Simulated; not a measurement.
## Run report: PbBrCl (charge −1), single-point calculation

PbBrCl (Pnma, 12 atoms in the cell, total charge −1), computed with DFT, PBEsol, plane waves, PAW, no spin polarisation.

The structure derives from a Materials Project entry. Figures and captions count atoms from 1; the log counts them from 0 in places.

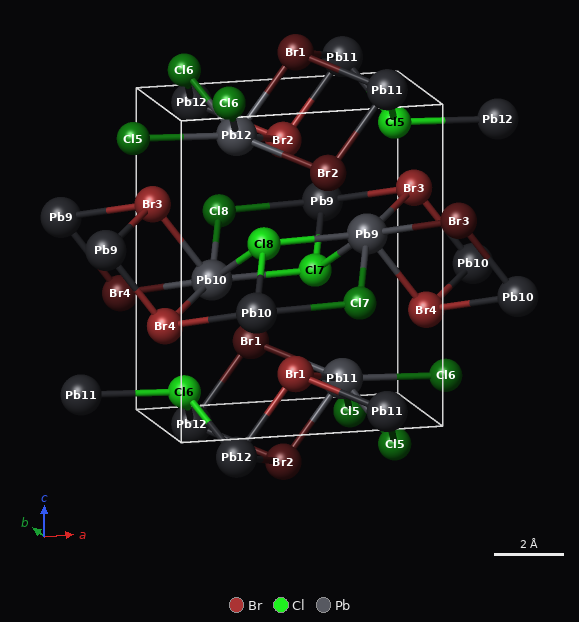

**Figure 1.** The structure as given in the input (ball-and-stick view of the cell of the calculation, seen slightly off an axis; neighbours outside the cell are drawn fainter; atoms are numbered from 1 in the order of the input). An atom can appear more than once, as a periodic image.

Input:
```yaml
crystal:
  lattice:
    - [7.9387431901, 0.0, 0.0]
    - [0.0, 4.6485713125, 0.0]
    - [0.0, 0.0, 9.6074157997]
  atoms:
    - { symbol: Br, position: [0.480770307, 0.25, 0.1628615163] }
    - { symbol: Br, position: [0.519229693, 0.75, 0.8371384837] }
    - { symbol: Br, position: [0.019229693, 0.75, 0.6628615163] }
    - { symbol: Br, position: [0.980770307, 0.25, 0.3371384837] }
    - { symbol: Cl, position: [0.8596047548, 0.25, 0.9264211059] }
    - { symbol: Cl, position: [0.1403952452, 0.75, 0.0735788941] }
    - { symbol: Cl, position: [0.6403952452, 0.75, 0.4264211059] }
    - { symbol: Cl, position: [0.3596047548, 0.25, 0.5735788941] }
    - { symbol: Pb, position: [0.7544975422, 0.25, 0.5841843194] }
    - { symbol: Pb, position: [0.2455024578, 0.75, 0.4158156806] }
    - { symbol: Pb, position: [0.7455024578, 0.75, 0.0841843194] }
    - { symbol: Pb, position: [0.2544975422, 0.25, 0.9158156806] }
kpoints:
  mp_grid: { grid: [4, 6, 4] }
hamiltonian:
  xc: pbesol
scf:
  occupations: { method: gaussian, width: 0.02 }
output:
  forces: true
  eigenvalues: true
  stress: true
accuracy: medium
total_charge: -1
```

Hardware: 8 threads of AMD EPYC (Zen 5), 32 GiB of memory available, shared host.

Launched with:
```bash
dft run input.yaml --threads 8 --pin off --max-ram 14336MiB --backend cpu --events-out ev --progress --plain --runs-dir out
```

What the program printed:
```
Engine: dft, x86_64-unknown-linux-gnu
Pseudopotentials: kind: paw
Pseudopotential: Br, paw, valence charge 7, recommended cutoff 420 eV (normal), Br.paw
Pseudopotential: Cl, paw, valence charge 7, recommended cutoff 420 eV (normal), Cl.paw
Pseudopotential: Pb, paw, valence charge 14, recommended cutoff 420 eV (normal), Pb.paw
Functional definition: PBEsol
  exchange = pbesol_x
  correlation = pbesol_c
Crystal: 12 atoms, lattice volume = 354.550 Å³
Basis set: ecut = 420 eV, 6921 PW (Γ), exchange–correlation on 108×64×144 points (8 copies of the dense FFT grid, shifted against one another)
Bands: 69, of which v1, the nominal top of the filled ones, is band 57 counted from 1 (56 counted from 0)
Symmetry: 8 space group operations
Space group: Pnma (ITA 62), of the structure as read, at distance tolerance 7.1e-5 Å
k-points: 36 of 96
Non-local potential: Br, projectors of the file, l = 0: 2, l = 1: 2, l = 2: 2
Non-local potential: Cl, projectors of the file, l = 0: 2, l = 1: 2, l = 2: 2
Non-local potential: Pb, projectors of the file, l = 0: 2, l = 1: 2, l = 2: 2, l = 3: 2
PAW form: soft (Blöchl's): semilocal exchange-correlation on the pseudo side does not see the compensation charge
PAW frozen core: Br, regenerated for the run's functional, and the local potential with it (the file was generated under x = pbe(κ = 0.804, μ = 0.2195149727645171), c = pbe(β = 0.06672455060314922))
PAW frozen core: Cl, regenerated for the run's functional, and the local potential with it (the file was generated under x = pbe(κ = 0.804, μ = 0.2195149727645171), c = pbe(β = 0.06672455060314922))
PAW frozen core: Pb, regenerated for the run's functional, and the local potential with it (the file was generated under x = pbe(κ = 0.804, μ = 0.2195149727645171), c = pbe(β = 0.06672455060314922))
PAW one-centre angular grid: Br, 110 points (default); XC on 64 Gauss nodes
PAW one-centre angular grid: Cl, 110 points (default); XC on 64 Gauss nodes
PAW one-centre angular grid: Pb, 590 points (default); XC on 64 Gauss nodes
Initial density: superposition of atomic densities (neutral atoms scaled as one to the charged cell's electrons: chi_scale 0, normalization atom), corrected by the library's trained network
Initial wavefunctions: pseudopotential atomic-orbital guess
Functional: x = pbesol(κ = 0.804, μ = 0.12345679012345678), c = pbesol(β = 0.046)
SCF iter   1: F=—  HF=-62213.824244 eV  |F-HF|=—  |Δ(HF+E_count)|=         —  Δρ=1.37e-2  dr2=7.90e-1  ethr=1.77e-3  ⟨swp⟩=8.9  Hψ=11148  notcnv=0  defer=13
preconditioner: auto → Kerker (q_TF=auto, 2.255 Å⁻¹)  [metal: Δε(μ)=0.006 eV  Ē_g=12.918 eV  σ=0.020 eV  W_gap=0.17  n_scr=72 (ndim 8)  ℏωp=21.0 eV  f_vac=0.002  D(μ)=13.38/eV (n_scr^D=102)]
SCF iter   2: F=—  HF=-62213.570376 eV  |F-HF|=—  |Δ(HF+E_count)|=   2.54e-1  Δρ=6.04e-3  dr2=1.89e-1  ethr=6.99e-4  ⟨swp⟩=3.1  Hψ=4922  notcnv=0  defer=221
SCF iter   3: F=—  HF=-62213.511063 eV  |F-HF|=—  |Δ(HF+E_count)|=   5.93e-2  Δρ=1.73e-3  dr2=1.44e-2  ethr=1.67e-4  ⟨swp⟩=3.0  Hψ=4750  notcnv=0  defer=221
SCF iter   4: F=—  HF=-62213.513127 eV  |F-HF|=—  |Δ(HF+E_count)|=   2.06e-3  Δρ=3.54e-4  dr2=1.05e-3  ethr=1.28e-5  ⟨swp⟩=2.0  Hψ=3518  notcnv=0  defer=221
SCF iter   5: F=—  HF=-62213.513624 eV  |F-HF|=—  |Δ(HF+E_count)|=   4.98e-4  Δρ=1.56e-4  dr2=1.97e-4  ethr=9.32e-7  ⟨swp⟩=2.1  Hψ=3456  notcnv=0  defer=221
SCF iter   6: F=—  HF=-62213.513714 eV  |F-HF|=—  |Δ(HF+E_count)|=   8.93e-5  Δρ=4.66e-5  dr2=1.50e-5  ethr=1.74e-7  ⟨swp⟩=2.0  Hψ=3290  notcnv=0  defer=221
SCF iter   7: F=—  HF=-62213.514005 eV  |F-HF|=—  |Δ(HF+E_count)|=   2.91e-4  Δρ=1.64e-5  dr2=1.22e-6  ethr=1.33e-8  ⟨swp⟩=2.4  Hψ=3699  notcnv=0  defer=221
SCF iter   8: F=—  HF=-62213.514005 eV  |F-HF|=—  |Δ(HF+E_count)|=   4.12e-7  Δρ=4.17e-6  dr2=1.09e-7  ethr=1.08e-9  ⟨swp⟩=2.1  Hψ=4298  notcnv=0  defer=221
SCF iter   9: F=-62213.514006 eV  HF=-62213.514006 eV  |F-HF|=3.92e-9  |Δ(HF+E_count)|=   5.41e-8  Δρ=1.31e-6  dr2=1.29e-8  ethr=8.85e-11  ⟨swp⟩=12.4  Hψ=11633  notcnv=0
SCF 1 converged in 9 iterations: F = -62213.514006 eV  dr2 = 1.29e-8
  greatest PAW one-centre occupation: 0.982 electrons in one spin orbital (limit 2), on the Pb atom at site 11 (counted from 0), in its partial waves of l = 2
SCF converged after 9 iterations
Free energy (F): -62213.514006 eV
Harris-Foulkes:  -62213.514006 eV  (|F-HF|=3.92e-9)
Internal energy: -62213.511317 eV  (E = F + TS)
E sigma→0 (E₀):  -62213.512661 eV
Entropy (-TS):   -0.002689 eV (-0.224 meV/atom)
Fermi energy:    7.456047 eV
--- Per-component energies (eV) ---
  E_band       = -485.928409
  E_kinetic    = 2326.814218
  E_local      = -6749.400199  (includes V_loc(G=0)·N_el)
  E_nonlocal   = 1808.845681
  E_hartree    = 2462.232195
  E_xc         = -2352.057493
  E_vxc        = -1438.585612  (∫ρ·V_xc dr)
  E_paw        = -52390.397420  (= ΣΔE_a)
  E_vpaw       = -1358.068416  (= ΣTr[D̂ρ^β])
  E_aug_tail   = 0.000562  (compensation charges beyond the density's cutoff)
  E_ewald      = -7320.480138
  E_core_change = 0.931276  (= ΣΔE_core)
  E_smearing   = -0.002689  (= −TS)
  E_closure    = 0.000000  (closes the sum)
  E_deformation_potential = -11.094069  (in the stress; not in F)
  Σ components = -62213.514006   (vs F -62213.514006, Δ=0.00e0)
--- Forces (eV/Å), atoms counted from 1 ---
  atom   1  Br     0.10825995    -0.00000000    -0.00581094
  atom   2  Br    -0.10825995     0.00000000     0.00581094
  atom   3  Br    -0.10825995     0.00000000    -0.00581094
  atom   4  Br     0.10825995     0.00000000     0.00581094
  atom   5  Cl     0.00249631     0.00000000     0.06629484
  atom   6  Cl    -0.00249631     0.00000000    -0.06629484
  atom   7  Cl    -0.00249631     0.00000000     0.06629484
  atom   8  Cl     0.00249631     0.00000000    -0.06629484
  atom   9  Pb    -0.06265152     0.00000000    -0.03273038
  atom  10  Pb     0.06265152     0.00000000     0.03273038
  atom  11  Pb     0.06265152    -0.00000000    -0.03273038
  atom  12  Pb    -0.06265152    -0.00000000     0.03273038
  max |Σ_I F_I| component: 2.78e-17 eV/Å
--- Stress (GPa, compression-positive) ---
       -1.645864       0.000000       0.000000
        0.000000      -1.700845       0.000000
        0.000000       0.000000      -1.568578
  P = ⅓ Tr σ = -1.6384 GPa (-16.384 kbar)
--- Band table (eV; the first three rows and the last of 36) ---
  k-point 0: bands = ["-11.4069", "-11.4021", "-11.3632", "-11.3628", "-11.3512", "-11.3382", "-11.3381", "-11.3361", "-11.3298", "-11.3282", "-11.3276", "-11.3274", "-11.3169", "-11.3154", "-11.3151", "-11.3140", "-11.3140", "-11.3121", "-11.3116", "-11.3053", "-9.8018", "-9.5000", "-9.2031", "-9.1417", "-9.0840", "-8.9390", "-8.8393", "-8.7966", "-2.8294", "-2.6689", "-2.3300", "-1.6647", "1.2476", "1.2707", "1.4152", "1.7658", "1.7689", "2.0372", "2.2021", "2.3583", "2.4025", "2.4694", "2.8274", "2.9168", "2.9890", "3.0065", "3.0967", "3.1428", "3.1683", "3.1961", "3.3488", "3.3506", "3.4879", "3.6024", "3.6298", "3.6306", "7.5504", "7.6455", "7.8180", "7.9264", "8.1792", "8.2105", "8.4489", "8.4787", "8.4893", "8.8586", "9.4432", "9.6306", "10.9713"]
  k-point 1: bands = ["-11.4061", "-11.4027", "-11.3632", "-11.3629", "-11.3494", "-11.3403", "-11.3378", "-11.3364", "-11.3293", "-11.3281", "-11.3276", "-11.3275", "-11.3165", "-11.3152", "-11.3147", "-11.3144", "-11.3143", "-11.3126", "-11.3106", "-11.3063", "-9.7690", "-9.5642", "-9.1843", "-9.0986", "-9.0985", "-8.9723", "-8.8207", "-8.7975", "-2.8247", "-2.7055", "-2.2184", "-1.7532", "1.2123", "1.3261", "1.3397", "1.6669", "1.8323", "2.1153", "2.1493", "2.4162", "2.4193", "2.4665", "2.7798", "2.8787", "2.8836", "3.0836", "3.1209", "3.1216", "3.2173", "3.2615", "3.3624", "3.4080", "3.4564", "3.5377", "3.6518", "3.7006", "7.5486", "7.5879", "7.8951", "7.9585", "8.1608", "8.2059", "8.2209", "8.2600", "8.8417", "8.9935", "9.2717", "9.5380", "11.1348"]
  k-point 2: bands = ["-11.4042", "-11.4042", "-11.3631", "-11.3631", "-11.3450", "-11.3450", "-11.3371", "-11.3371", "-11.3283", "-11.3283", "-11.3278", "-11.3278", "-11.3155", "-11.3155", "-11.3148", "-11.3148", "-11.3137", "-11.3137", "-11.3085", "-11.3085", "-9.6794", "-9.6794", "-9.1397", "-9.1397", "-9.0303", "-9.0303", "-8.8030", "-8.8030", "-2.7793", "-2.7793", "-1.9761", "-1.9761", "1.2275", "1.2275", "1.4772", "1.4772", "1.9669", "1.9669", "2.3652", "2.3652", "2.4458", "2.4458", "2.7389", "2.7389", "2.9960", "2.9960", "3.1319", "3.1319", "3.3165", "3.3165", "3.3963", "3.3963", "3.4606", "3.4606", "3.7216", "3.7216", "7.5113", "7.5113", "7.9451", "7.9451", "8.1142", "8.1142", "8.3050", "8.3050", "9.0105", "9.0105", "9.2462", "9.2462", "11.5372"]
  k-point 35: bands = ["-11.4070", "-11.4070", "-11.4070", "-11.4070", "-11.3495", "-11.3495", "-11.3495", "-11.3495", "-11.3272", "-11.3272", "-11.3272", "-11.3272", "-11.3232", "-11.3232", "-11.3232", "-11.3232", "-11.3024", "-11.3024", "-11.3024", "-11.3024", "-9.1970", "-9.1970", "-9.1970", "-9.1970", "-8.9433", "-8.9433", "-8.9433", "-8.9433", "-2.7213", "-2.7213", "-2.7213", "-2.7213", "1.1940", "1.1940", "1.1940", "1.1940", "1.8404", "1.8404", "1.8404", "1.8404", "2.1692", "2.1692", "2.1692", "2.1692", "3.1629", "3.1629", "3.1629", "3.1629", "3.3509", "3.3509", "3.3509", "3.3509", "3.7048", "3.7048", "3.7048", "3.7048", "7.9308", "7.9308", "7.9308", "7.9308", "8.9250", "8.9250", "8.9250", "8.9250", "9.3558", "9.3558", "9.3558", "9.3558", "12.8281"]
```

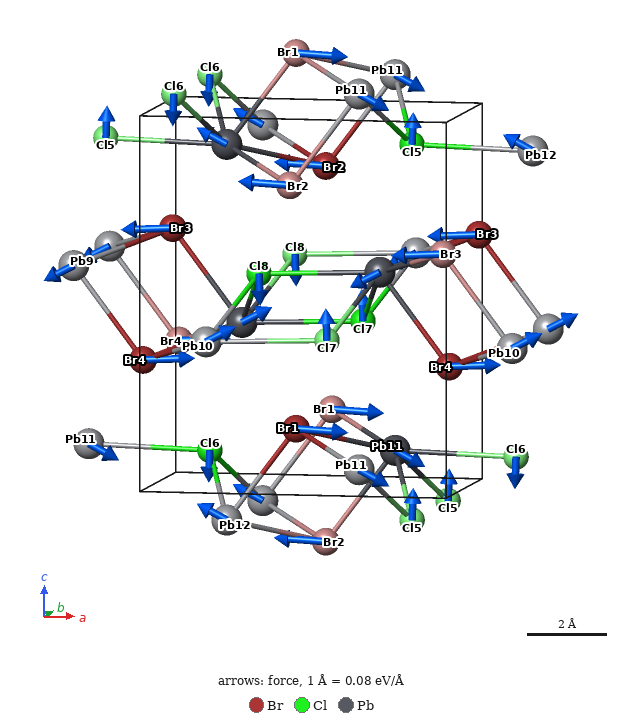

**Figure 2.** Forces on the atoms as blue arrows (ball-and-stick view of the cell of the calculation, seen slightly off an axis; neighbours outside the cell are drawn fainter; atoms are numbered from 1 in the order of the input). The largest act on all 4 Br atoms (0.11 eV/Å); all 4 Pb atoms (0.07 eV/Å); all 4 Cl atoms (0.07 eV/Å). The geometry is not a stationary point of this energy.

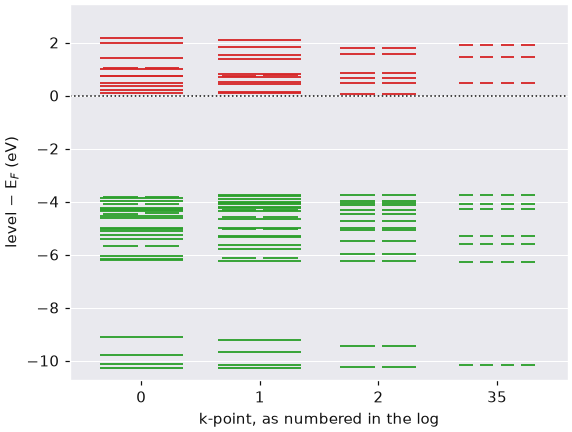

**Figure 3.** Kohn–Sham levels near the Fermi level (dotted) at the few k-points that the log prints; levels within 0.02 eV of each other stand side by side. The system is metallic on the full mesh.

Summary:

| quantity | value |
| --- | --- |
| outcome | converged |
| space group (tolerance 0.01 Å) | Pnma (62) |
| electrons treated | 113 |
| free energy | −62213.5140 eV |
| Fermi energy | 7.456 eV |
| gap on the k-point mesh | none (metallic) |
| pressure | −1.64 GPa |
| largest force (length of the vector) | 0.108 eV/Å |
| wall time | 2.6 s (CPU time 19 s) |
| peak memory | 1.8 GiB |

Settings chosen away from the usual ones: accuracy set to medium; hamiltonian.xc set to pbesol (from pbe); total_charge set to -1; basis.ecutwfc removed. The cell is charged and computed with a neutralising background, so its energy and pressure depend on the cell and aren't those of a real crystal. Spin–orbit coupling is left out, which matters for Pb. The cell holds an odd number of electrons but the run has no spin polarisation, so a band is left half filled.
